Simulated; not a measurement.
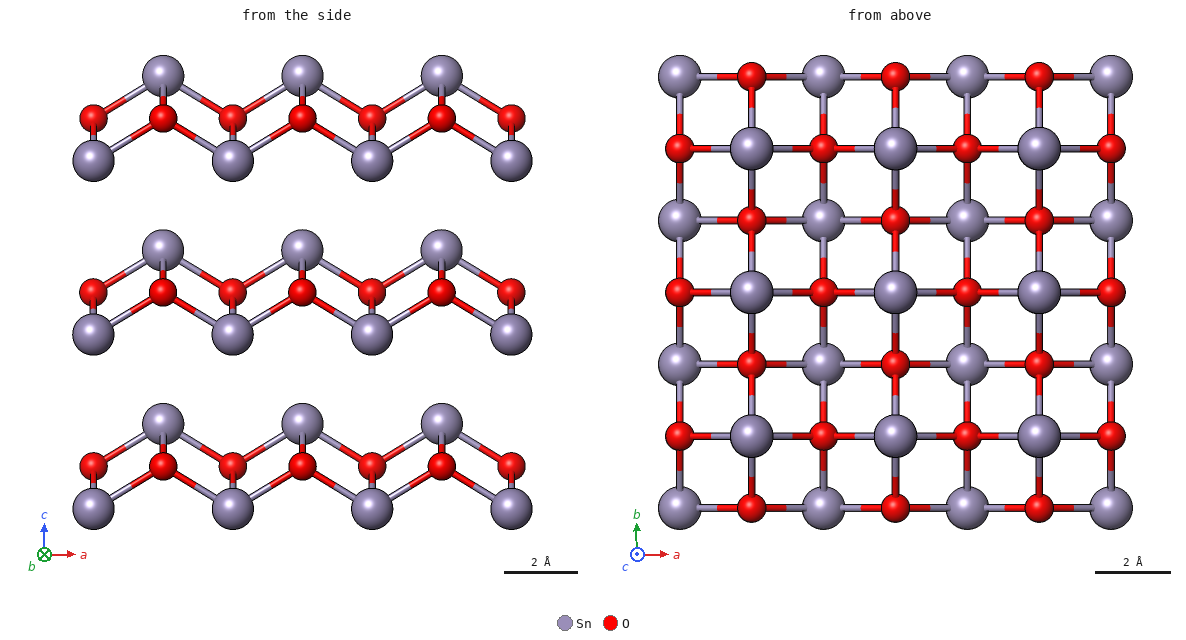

A ball-and-stick picture of a periodic slab, seen from the side and from above. The surface normal points up in side views; the vacuum is left out. 3×3 cells are drawn in the plane, with atoms at the edges repeated.

The cell holds 6 Sn, 6 O. The slab was cut from bulk SnO (Cmce).

What is exposed at the top and at the bottom?

Answer. The top face ends in Sn, the bottom face in Sn. The two faces are alike.

How thick is it?

Answer. About 12 Å from the lowest to the highest atom.

Write the layer sequence, upper face first.

Answer. Nine planes: Sn / O / Sn / Sn / O / Sn / Sn / O / Sn.

Give the Miller indices of the face.

Answer. (0 0 1).

Calculation details: unnamed code, DFT PBE+D3(BJ), scalar-relativistic, plane waves, PAW; plane waves to 420 eV, Brillouin-zone sampling on a 9×9×1 mesh, Gaussian smearing of 0.1 eV, no spin polarisation.

How far below the vacuum level of the top face are the band edges?

Answer. The valence edge lies 4.30 eV below it (ionisation potential) and the conduction edge 3.64 eV (electron affinity). These are Kohn-Sham band edges, only estimates of the true removal and addition energies, and on cut faces they can belong to dangling-bond states in place of the bulk bands.

Starting structure: a structure based on an entry of the Crystallography Open Database, from which, or from its relaxed cell, a slab was cut. The atoms were relaxed in a fixed cell with DFT PBE+D3(BJ), scalar-relativistic, plane waves, PAW.

The PBE+D3(BJ) relaxation behind this (12 atoms in its input) took 6.1 min (wall time) on one thread of Intel Xeon at 2.7 GHz, with a peak memory of 0.86 GiB. The command was `dft run input.yaml --threads 1 --pin off --max-ram 2560MiB --backend cpu --events-out ev --progress --plain --runs-dir out`. The host was shared, and the program was a development build.
